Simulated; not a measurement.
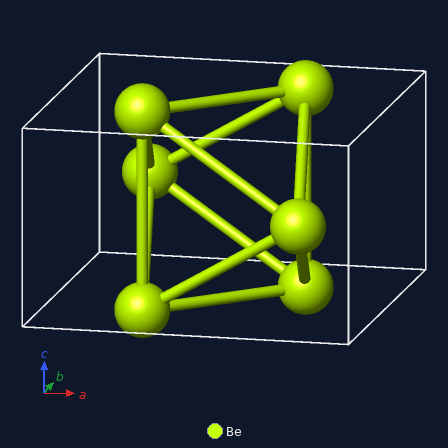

System: Be, space group P4_2/mnm (No. 136). The picture shows the conventional cell.

Starting cell:
```
Be
1.0
     3.74680    0.00000    0.00000
     0.00000    3.74680    0.00000
     0.00000    0.00000    2.28130
Be
4
Direct
  0.29740 0.29740 0.00000
  0.70260 0.70260 0.00000
  0.20260 0.79740 0.50000
  0.79740 0.20260 0.50000
```

Input of one of the runs behind the figure:
```
crystal:
  lattice:
    - [3.7592619785, 0.0, 0.0]
    - [0.0, 3.7592619785, 0.0]
    - [0.0, 0.0, 2.288859059]
  atoms:
    - { symbol: Be, position: [0.297408, 0.297408, 0.0] }
    - { symbol: Be, position: [0.702592, 0.702592, 0.0] }
    - { symbol: Be, position: [0.202592, 0.797408, 0.5] }
    - { symbol: Be, position: [0.797408, 0.202592, 0.5] }
kpoints:
  mp_grid: { grid: [9, 9, 14] }
  band_path:
    path:
      - [0.0, 0.0, 0.0]
      - [0.0, 0.5, 0.0]
      - [0.5, 0.5, 0.0]
      - [0.0, 0.0, 0.0]
      - [0.0, 0.0, 0.5]
      - [0.0, 0.5, 0.5]
      - [0.5, 0.5, 0.5]
      - [0.0, 0.0, 0.5]
      - [0.0, 0.5, 0.0]
    npoints: 5
scf:
  occupations: { method: fermi_dirac, width: 0.05 }
hamiltonian:
  xc: pbe
  pseudopotentials: { kind: all_electron, lapw: { basis_error: 0.001 } }
output:
  forces: true
  stress: true
  eigenvalues: true
```

Command:
```bash
dft run input.yaml --threads 1 --pin off --max-ram 6144MiB --backend cpu --events-out ev --progress --plain --runs-dir out
```

How it was computed, with an electronic-structure code: periodic Kohn-Sham DFT of a crystal at fixed atoms, scaled to the stated factor times the given cell; pressure positive in compression, energy less spherical unpolarised free atoms. Level: PBE.

method all-electron LAPW; relativity scalar; k mesh 9×9×14; occupations Fermi–Dirac; smearing width 0.05 eV; basis error target 1 (meV/atom); nucleus Gaussian.

V(given) is 8.01 Å³/atom.

What does the calculation give for the energy less free atoms and pressure against V/V(given)? The V/V(given) takes the values 0.94, 0.98, 1.01, 1.04.

The energy less free atoms is −3.6660 eV/atom at V/V(given) 0.94 and −3.6728 eV/atom at 1.04; the lowest computed point is at V/V(given) 1.01 (−3.6772 eV/atom), and no other minimum shows among the points. The pressure falls from 8.1 GPa at V/V(given) 0.94 to −4.4 GPa at 1.04, and changes sign near 1.00.

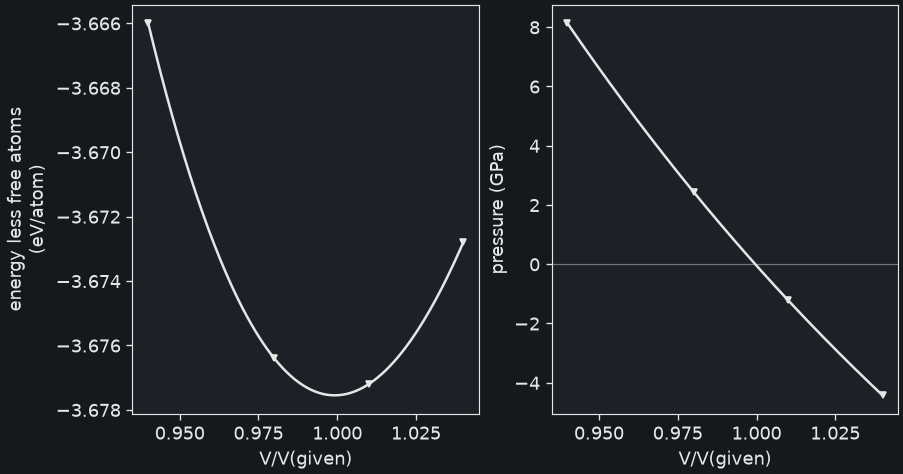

Limits of the calculation: the atomic fractions, and in a volume scan the shape, are frozen while scaling, which makes layered, chain and framework solids too stiff.

Time and hardware: 4 timed runs behind this (inputs of 4 atoms) took 6.9 to 9.6 s of wall time each, on one thread of Intel Xeon Platinum 8375C (Ice Lake). The hosts were shared with other jobs. The program was a development build.
